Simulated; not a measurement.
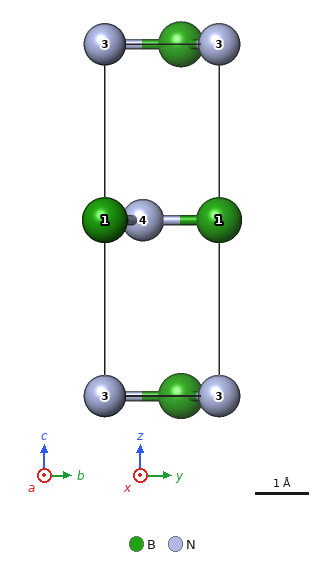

A crystal of BN (P-6m2): the ratio of the cell's length along z to its lengths across, counted as 1 for the reference, is changed at fixed volume (a c/a path), with the atoms kept at their fractional coordinates. x, y and z are the Cartesian axes of the input. The picture shows the reference cell. A ball-and-stick model of the cell of the calculation, repeated 1 × 1 × 1 with one cell outlined, seen along the a axis.

Method: DFT PBEsol, scalar-relativistic, plane waves, PAW. (plane-wave cutoff 420 eV; k-point mesh 12 × 12 × 4; occupations gaussian; smearing width 0.05 eV; no spin polarisation). Energies (free energies at the smearing named) are counted from the cell as listed in its source, which wasn't relaxed.

```
B N
1.0
     2.51000    0.00000    0.00000
    -1.25500    2.17372    0.00000
     0.00000    0.00000    6.69000
B N
2 2
Direct
  0.00000 0.00000 0.50000
  0.33333 0.66667 0.00000
  0.00000 0.00000 0.00000
  0.66667 0.33333 0.50000
```

**What energies does the calculation give (the relative ratio: 0.80, 0.85, 0.92, 0.96, 1.00, 1.05, 1.10, 1.20, 1.30)?**

| axial ratio over its reference value | ΔE (meV/atom) |
| --- | --- |
| 0.80 | 340 |
| 0.85 | 190 |
| 0.92 | 56 |
| 0.96 | 16 |
| 1.00 | 0 |
| 1.05 | 11 |
| 1.10 | 54 |
| 1.20 | 228 |
| 1.30 | 504 |

The lowest computed point lies at the relative ratio 1.00 (0 meV/atom). The end points stand at 340 meV/atom (0.80) and 504 meV/atom (1.30). The unrelaxed reference is under a pressure of −1.4 GPa. The distortion keeps the space group P-6m2. At the relative ratio 1.30 the cell of the drawing goes a 2.510 → 2.300 Å, b 2.510 → 2.300 Å, c 6.690 → 7.969 Å.

The computed profile:

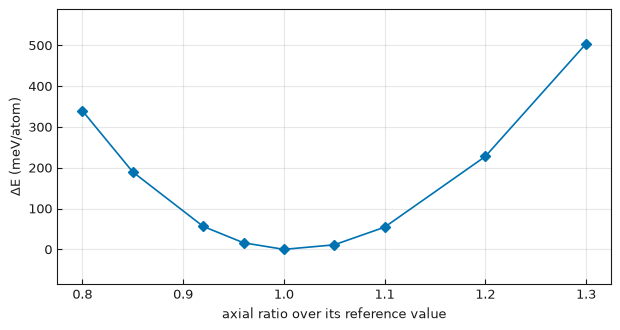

Cost: 9 of the runs behind this (PBEsol single point; inputs of 4 atoms) needed 2.5 to 3 s of wall time each (median 2.8 s), on one thread (processor not recorded). Launch command: `dft run input.yaml --threads 1 --pin off --max-ram 1228MiB --backend cpu --events-out ev --progress --plain --runs-dir out`. The program was a development build.
